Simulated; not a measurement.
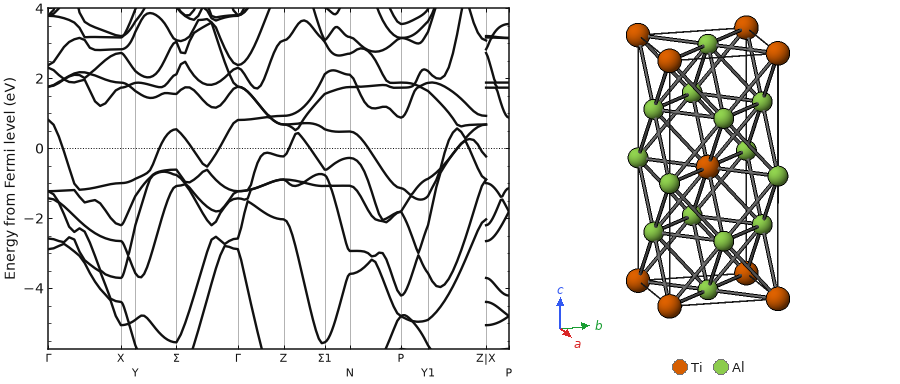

Band structure, beside the structure. Energies are counted from the Fermi level.

System: TiAl₃, space group I4/mmm (No. 139), 4 atoms in the primitive cell.

Space group I4/mmm (No. 139). a = 3.822 Å, b = 3.822 Å, c = 8.561 Å, α = 90.00°, β = 90.00°, γ = 90.00°
```
atom  site  symmetry       x       y       z
  Ti    2a     4/mmm  0.0000  0.0000  0.0000
  Al    4d      -4m2  0.5000  0.0000  0.2500
  Al    2b     4/mmm  0.5000  0.5000  0.0000
```

LDA, built-in PAW, no spin polarisation, no spin-orbit coupling, 6×6×6 k mesh, 420 eV cutoff, Fermi-Dirac smearing of 0.05 eV.

> Is there a gap at the Fermi level?

A metal: 3 bands cross the Fermi level along this path.

The k mesh is coarse (spacing up to 0.39 Å⁻¹), so the values aren't converged. The PAW data sets were made with another functional. The cell is at −3 GPa in this functional. The cell comes from a database of computed structures, and whether it is the stable form of this composition wasn't checked. In reduced coordinates of the cell that was run, X is (0, 0, 0.5), Y is (−0.1, 0.1, 0.5), Σ is (−0.3, 0.3, 0.3), Z is (0.5, 0.5, −0.5), Σ1 is (0.3, 0.7, −0.3), N is (0, 0.5, 0), P is (0.25, 0.25, 0.25) and Y1 is (0.5, 0.5, −0.1).

Run time: the LDA band structure behind this (4 atoms in its input) took 5.7 s (wall time) on 2 threads of Arm Neoverse V1, with a peak memory of 0.37 GiB. Command: `dft run input.yaml --threads 2 --pin off --max-ram 5632MiB --backend cpu --events-out ev --progress --plain --runs-dir out`. The host was shared, so the time is rough. The program was a development build.
